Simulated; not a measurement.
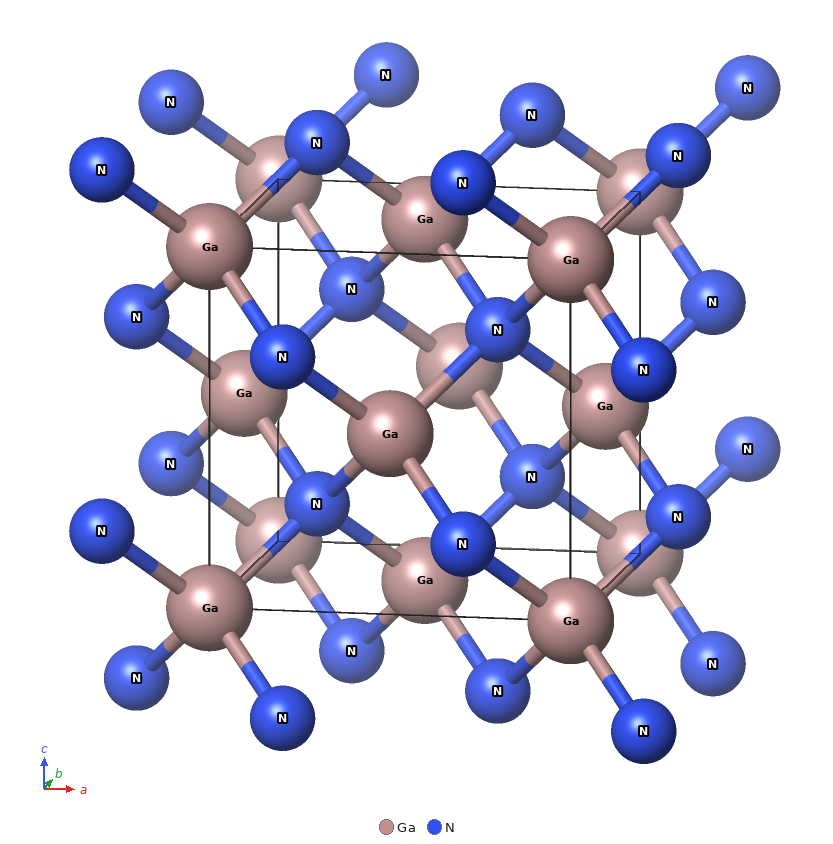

Shown here is a ball-and-stick view of the crystal, taken slightly off an axis. One conventional unit cell is framed, with atoms on its boundary repeated. A few atoms beyond the faces are included. Cell: a = 4.55 Å, b = 4.55 Å, c = 4.55 Å, α = 90.00°, β = 90.00°, γ = 90.00°.

It goes back to a structure listed in the Materials Project. Earlier steps of the study may have refined or changed the cell and positions. It was run through an electronic-structure code as a DFT input.

**What is this?**

The stoichiometry is GaN. Its lattice is face-centred cubic, its space group F-43m (No. 216). This arrangement goes by the name zinc blende (sphalerite type). The cell has 8 atoms, namely 4 Ga, 4 N. The coordination shell of Ga holds four N in a tetrahedral arrangement at about 2.0 Å. Each N has four Ga in a tetrahedral arrangement at about 2.0 Å. The bonds build a three-dimensional framework.

Level of theory and settings: unnamed code, DFT LDA, scalar-relativistic, plane waves, PAW, wavefunction cutoff 420 eV, k-points about 0.24 Å⁻¹ apart, Gaussian smearing of 0.02 eV, no spin polarisation.

**Classify it as metallic or gapped, with the value.**

A semiconductor at this level, with a gap of 1.55 eV, direct.

**What charge does Bader's analysis assign to each element?**

Ga +1.48 e; N -1.48 e.

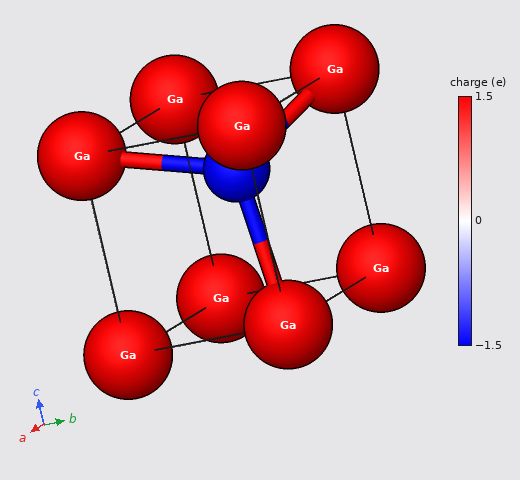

The atoms coloured by those charges. The run's cell of 2 atoms is drawn, so axes and origin can differ from the first picture.

**Can this geometry be taken as optimised?**

No. All forces vanish to within 0.01 eV/Å. The pressure is -11.0 GPa, so the cell would contract.

Time and hardware: the LDA single point behind this (2 atoms in its input) needed 30 s of wall time on one thread of Intel Xeon Platinum 8259CL (Skylake/Cascade Lake), with a peak memory of 0.33 GiB. Launch command: `dft run input.yaml --threads 1 --pin off --max-ram 2560MiB --backend cpu --events-out ev --progress --plain --runs-dir out`. The host was shared, and the program was a development build.
